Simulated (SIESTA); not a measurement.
System: TiO₂ (space group C2/m).

Method: DFT in numerical atomic orbitals with pseudopotentials, no spin polarisation; energies at scaled volumes of the given cell, shape and fractions fixed, counted from the fit's minimum, third-order Birch-Murnaghan fit (SIESTA 5.4.2). All runs: no spin polarisation.

```tsv
setting	value
k mesh	7×4×3
occupations	Fermi–Dirac
smearing width	0.05 eV
potentials	PseudoDojo 0.4 standard, converted to PSML, two zetas on semicore shells
```

Predict the pressure against volume, with one curve for each functional. The cases: PBEsol; LDA.

The fitted equilibrium volumes, smallest first, are LDA 10.768, PBEsol 11.030 Å³/atom. The fitted bulk moduli, smallest first, are PBEsol 224.2, LDA 239.9 GPa. For PBEsol, the pressure falls from 16.65 GPa at volume 10.34 Å³/atom to −11.04 GPa at 11.66 Å³/atom, and changes sign near 11.03 Å³/atom. For LDA, the pressure falls from 10.65 GPa at volume 10.34 Å³/atom to −16.10 GPa at 11.66 Å³/atom, and changes sign near 10.77 Å³/atom.

PBEsol:
| volume (Å³/atom) | pressure (GPa) |
| --- | --- |
| 10.34 | 16.65 |
| 10.56 | 10.77 |
| 10.78 | 5.45 |
| 11.00 | 0.65 |
| 11.22 | −3.66 |
| 11.44 | −7.54 |
| 11.66 | −11.04 |

LDA:
| volume (Å³/atom) | pressure (GPa) |
| --- | --- |
| 10.34 | 10.65 |
| 10.56 | 4.92 |
| 10.78 | −0.22 |
| 11.00 | −4.85 |
| 11.22 | −9.01 |
| 11.44 | −12.75 |
| 11.66 | −16.10 |

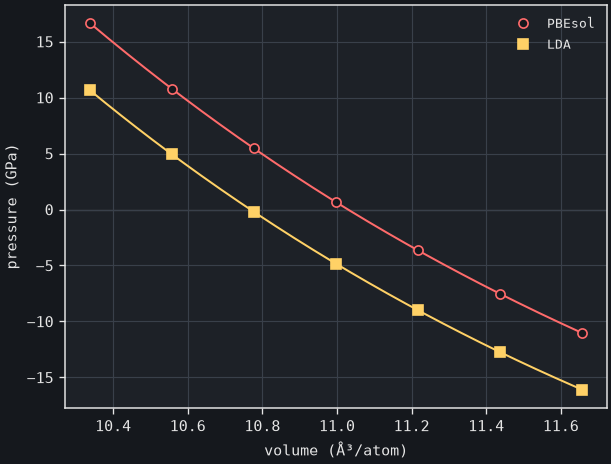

Caveats: mulliken charges of long orbitals; the atomic fractions, and in a volume scan the shape, are frozen while scaling, which makes layered, chain and framework solids too stiff.

Wall-clock times with 9 atoms in the input: LDA single point (7 runs), 2.2 to 2.4 min each; PBEsol single point (7 runs), 2.5 to 2.8 min each; LDA equation of state, 16 min; PBEsol equation of state, 18 min. They ran on one thread of Arm Neoverse V1. This isn't a like-for-like benchmark. The hosts were shared, so the times are rough.
